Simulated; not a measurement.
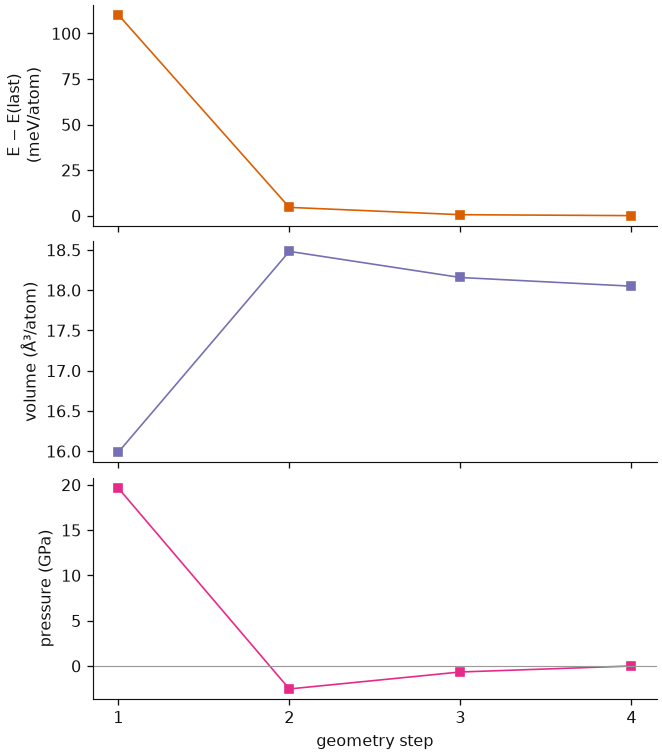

History of a geometry optimisation. Atoms and cell relax. A closing SCF on a freshly chosen basis isn't drawn.

HgPd (P4/mmm, 2 atoms in the cell); DFT PBE, scalar-relativistic, plane waves, PAW; cutoff 420 eV, 6×6×6 k-mesh, Gaussian smearing of 0.1 eV.

> How did the optimisation end?

The optimisation met its thresholds at geometry 4, counting the start as the first. The energy fell by about 110 meV/atom from the first step to the last. All forces vanish by symmetry, so only the cell moves.

> What happens to the cell?

The volume grows from 16.0 to 18.0 Å³ per atom (+13 %), overshooting to 18.5 at step 2, as the pressure goes from 20 GPa to about 0 GPa. The start was compressed.

Run time: the PBE cell relaxation behind this (2 atoms in its input) took 9.2 s on one thread (processor not recorded). The program was a development build.
